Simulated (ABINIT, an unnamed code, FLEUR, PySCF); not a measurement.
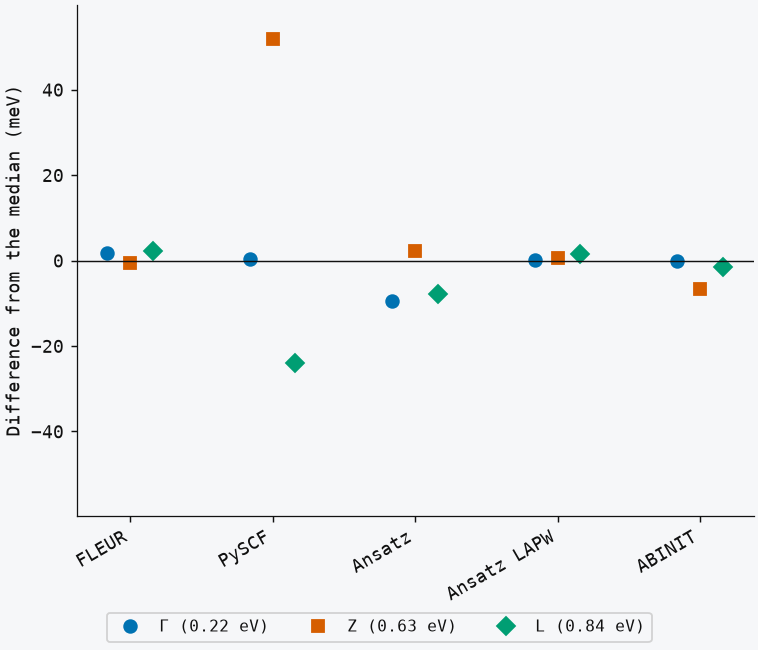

Lowest conduction level at each named k point, counted from the valence-band top at Γ, for Bi2Se3, space group R-3m, 5 atoms in the primitive cell; a = 4.143 Å, c = 28.636 Å (hexagonal axes). Five runs by four programs used PBE (no spin polarisation, no spin-orbit coupling) on the same cell and 8×8×8 k mesh. The plot shows each result less the median of the plane-wave and all-electron runs, which the legend gives. In reduced coordinates of the cell that was run, Z is (0.5, 0.5, 0.5) and L is (0.5, 0, 0).

Question: How well do the programs agree?

Answer: The plane-wave and all-electron programs (FLEUR, ABINIT, the unnamed code and unnamed-code LAPW) agree within 12 meV at these points; their potentials differ as well, also in the shells treated as valence. PySCF departs by up to +52 meV (at Z).

| program | kind | valence electrons | Γ (eV) | Z (eV) | L (eV) |
| --- | --- | --- | --- | --- | --- |
| FLEUR | all-electron | – | 0.218 | 0.633 | 0.841 |
| PySCF | local basis | 28 | 0.216 | 0.685 | 0.814 |
| unnamed code | plane waves | 78 | 0.207 | 0.636 | 0.831 |
| unnamed-code LAPW | all-electron | – | 0.216 | 0.634 | 0.840 |
| ABINIT | plane waves | 48 | 0.216 | 0.627 | 0.837 |

Settings. all-electron, Fermi-Dirac smearing of 0.05 eV (FLEUR MaX-R8.1 (later development tree)). DZVP-MOLOPT-SR/GTH-PBE (potentials made for PBE), 8×8×8 k mesh in the self-consistent step, Fermi-Dirac smearing of 0.05 eV (PySCF 2.14.0). SPMS NC, 816 eV cutoff, Fermi-Dirac smearing of 0.05 eV (unnamed code). all-electron LAPW, Fermi-Dirac smearing of 0.05 eV (unnamed code). JTH PAW PBE v2.0, 599 eV cutoff, Fermi-Dirac smearing of 0.05 eV (ABINIT).

Spin-orbit coupling is left out, which matters for Bi and Se and can close so small a gap. With spin-orbit coupling the bands at Γ invert, which makes this a topological insulator. PySCF: the basis of atomic orbitals isn't converged, which shifts gaps and empty levels.

Wall-clock times with 5 atoms in the input: PBE single point in the unnamed code, 61 s on 4 threads; PBE band structure in the unnamed code, 75 s on 2 threads. They ran on various Arm Neoverse and Intel Xeon processors. The times give a sense of scale. The hosts were shared with other jobs. The unnamed code was a development build.
